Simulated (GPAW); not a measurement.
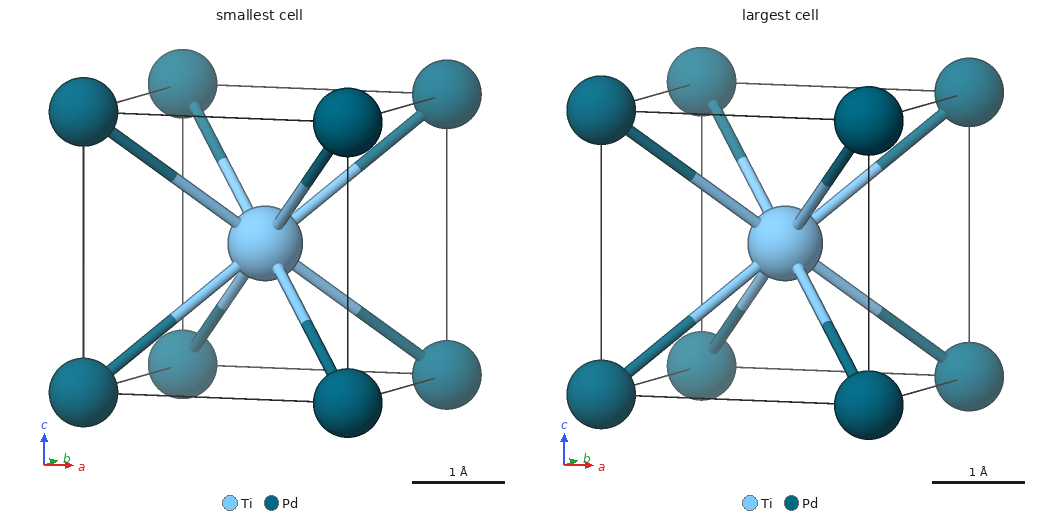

TiPd, caesium chloride (CsCl, B2) type, space group Pm-3m (No. 221), relaxed (cell and atoms, zero pressure) with five choices of dispersion term on top of PBEsol; the smallest and the largest of the relaxed conventional cells are drawn to one scale (sticks follow a distance rule). The start was a structure as deposited in the Crystallography Open Database.

Alike in all runs: GPAW 26.7.0; functional PBEsol; potentials PAW data sets generated in the run's folder for this functional; cutoff 600 eV; k mesh 8 × 8 × 8 on the run's cell of 2 atoms; occupations fermi-dirac, width 0.05 eV; no spin polarisation; no spin-orbit coupling. All runs are metallic.

| level | volume (Å³/atom) | a (Å) |
| --- | --- | --- |
| D3 | 14.93 | 3.102 |
| D4 | ? | ? |
| none | 15.39 | 3.134 |
| D3(BJ) | 14.82 | 3.094 |
| D3(BJ)-ATM | 14.97 | 3.105 |

Q: What does D4 give?

A: Volume 15.22 Å³/atom; a 3.123 Å. That is between D3(BJ)-ATM and none in volume.

Q: Order the levels by the relaxed volume, smallest first.

A: D3(BJ) (14.82 Å³/atom), D3 (14.93 Å³/atom), D3(BJ)-ATM (14.97 Å³/atom), D4 (15.22 Å³/atom), none (15.39 Å³/atom). Rows within a few tenths of a per cent can't be told apart.

Caveat: later steps reuse the first step's grids; pairwise dispersion terms can overbind metals strongly.

Run times: 5 timed runs behind this (inputs of 2 atoms) took 2.2 to 2.3 min of wall time each (median 2.3 min), on one thread of Arm Neoverse N1. Among them: PBEsol cell relaxation, 2.2 min; PBEsol+D3 cell relaxation, 2.3 min; PBEsol+D3(BJ) cell relaxation, 2.3 min; PBEsol+D4 cell relaxation, 2.3 min. Each time covers all that its run computed. The hosts were shared with other jobs, which can slow a run.
